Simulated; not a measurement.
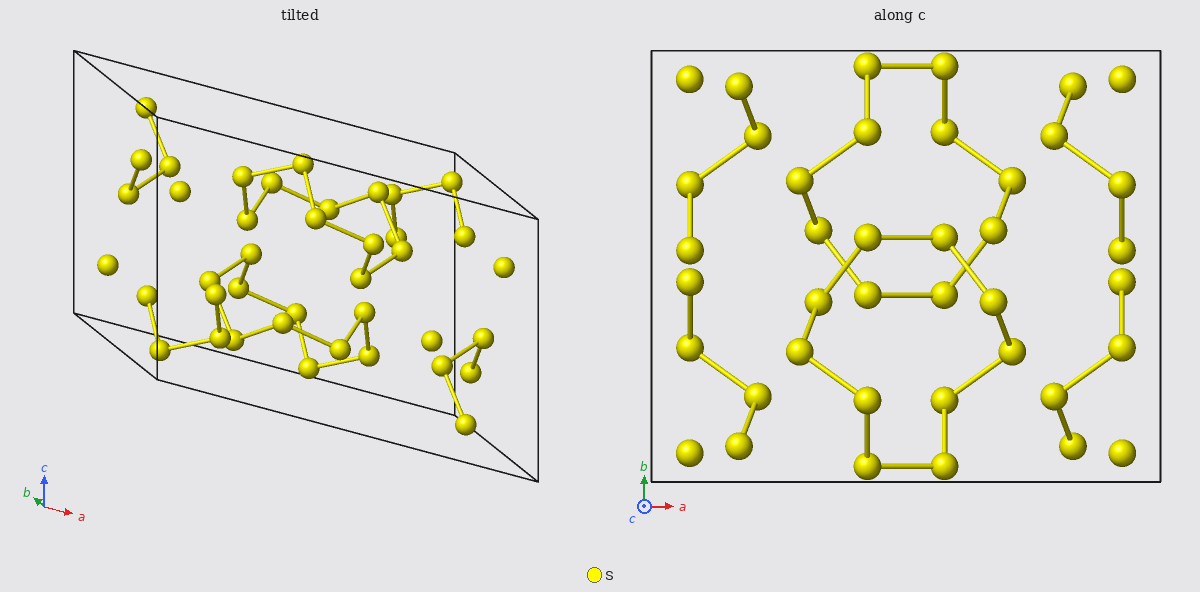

Shown here is a ball-and-stick view of the crystal, taken slightly off an axis and along the c axis. Atoms at the boundary of the conventional unit cell (the box) are drawn once for each face, edge or corner they touch.

S, space group C2/c (No. 15), a = 12.657 Å, b = 10.223 Å, c = 8.220 Å, α = 90.00°, β = 107.66°, γ = 90.00°. Origin of the cell: a structure listed in the Materials Project. Earlier steps of the study may have refined or changed the cell and positions. A calculation with the program used it as input.

This one geometry was computed with an electronic-structure code (DFT, plane waves, PAW) at four levels of theory: r2SCAN, PBE, PBE0 and HSE06.

Which level gives the highest pressure at this volume, and what does that say about its equilibrium volume?

Highest: PBE (2.2 GPa), which points to the largest equilibrium volume. Lowest, with the smallest volume: r2SCAN (0.6 GPa), PBE0 (0.2 GPa) and HSE06 (0.3 GPa). Levels within 0.5 GPa of each other can't be told apart.

How does the band gap change with the level of theory?

PBE: a gap of 1.91 eV, indirect; r2SCAN: a gap of 2.17 eV, indirect; HSE06: a gap of 2.95 eV, indirect; PBE0: a gap of 3.67 eV, indirect.

Collect the results in a table.

| level | cutoff (eV) | k-mesh of the run's cell | gap (eV) | pressure (GPa) |
| --- | --- | --- | --- | --- |
| r2SCAN | 500 | 4×4×4 | 2.17 | 0.6 |
| PBE | 420 | 4×4×4 | 1.91 | 2.2 |
| PBE0 | 420 | 2×2×2 | 3.67 | 0.2 |
| HSE06 | 420 | 2×2×2 | 2.95 | 0.3 |

Gaps are taken on the k-mesh, the band path or extra points of each run.

Wall times with 20 atoms in the input: PBE band structure, 8.9 s; r2SCAN single point, 9.8 s; HSE06 single point, 59 s; PBE0 single point, 63 s. They ran on one NVIDIA H100 GPU, with 2 threads of AMD EPYC 7R13 (Zen 3). The times give a sense of scale, and aren't a controlled comparison. The hosts were shared, so the times are rough. The program was a development build.
